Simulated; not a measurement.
## Electronic structure of BaSnO3 in real space

The calculation's input:

```
crystal:
  lattice:
    - [4.052972923, 0.0, 0.0]
    - [0.0, 4.052972923, 0.0]
    - [0.0, 0.0, 4.052972923]
  atoms:
    - { symbol: Ba, position: [0.5, 0.5, 0.5] }
    - { symbol: Sn, position: [0.0, 0.0, 0.0] }
    - { symbol: O, position: [0.0, 0.0, 0.5] }
    - { symbol: O, position: [0.0, 0.5, 0.0] }
    - { symbol: O, position: [0.5, 0.0, 0.0] }
hamiltonian:
  xc: { exchange: rpw86, correlation: pbe }
  pseudopotentials: { kind: paw }
  dispersion: rvv10
kpoints:
  mp_grid: { grid: [7, 7, 7] }
scf:
  occupations: { method: fermi_dirac, width: 0.05 }
output:
  forces: true
  stress: true
  eigenvalues: true
  write_density: true
  write_potential: true
  elf: true
  volumetric_format: npy
```

Command:

```sh
dft run input.yaml --threads 2 --pin off --max-ram 5120MiB --backend cpu --events-out ev --progress --plain --runs-dir out
```

Below, planes, directions and counts refer to the conventional cell (a = 4.05 Å, b = 4.05 Å, c = 4.05 Å, α = 90.00°, β = 90.00°, γ = 90.00°).

Space group Pm-3m; computed pressure about 17 GPa in this cell.

These are results of an electronic-structure code Kohn-Sham DFT of a periodic cell, rPW86-PBE with rVV10, built-in PAW, not measurements.

In a PAW calculation such maps are meaningful between the atoms, not at the nuclei.

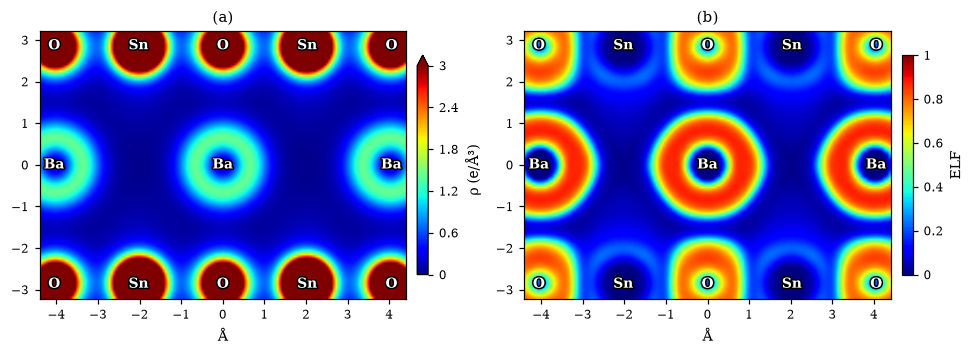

Figure 1. (a) valence charge density (pseudo); (b) ELF on the (11̄0) plane of the conventional cell.

> What do the fields say about this system?

Atoms in the plane: Ba, Sn and O.
Sn–O (2.03 Å): ρ at the midpoint is about 0.69 e/Å³; the ELF peaks at about 0.80 in the valence shell of O, 0.6 Å from its nucleus, and is about 0.20 at the midpoint: no localised pair shows between them.
Ba–O (2.87 Å): the density is about 0.18 e/Å³ at the midpoint; the ELF is about 0.10 at the midpoint; an ionic contact with no shared pair.
Between the atoms the lowest density in this plane is 0.04 e/Å³.
The features right at Ba lie inside the PAW spheres, where the map follows smoothed inner orbitals and isn't to be read closely.

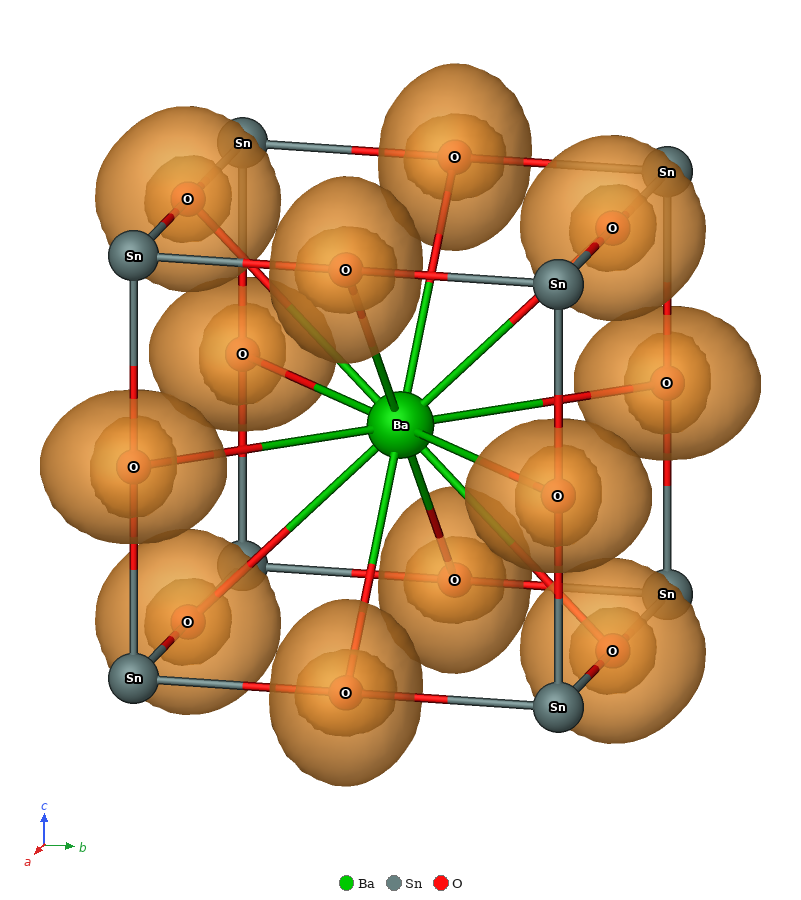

Figure 2. Isosurface of the electron localisation function at 0.75 (orange), seen slightly off an axis. Core shells and regions of very low density are left out. Sticks mark near contacts.

> Where are the electrons localised?

The ELF exceeds this value in three regions wrapped around O (the valence shell of each), counted in one cell of 5 atoms. Regions shared between cells count once.

> Does the calculation give a band gap?

It is gapped, with a Kohn–Sham gap of 1.6 eV on the k-point mesh (the band edges may lie off the mesh, which would make the gap smaller).

Time and hardware: the run behind this (5 atoms in its input) needed 1.6 s of wall time on 2 threads of Intel Xeon 6975P-C (Granite Rapids), with a peak memory of 0.46 GiB. The host was shared, so the time is rough. The program was a development build.
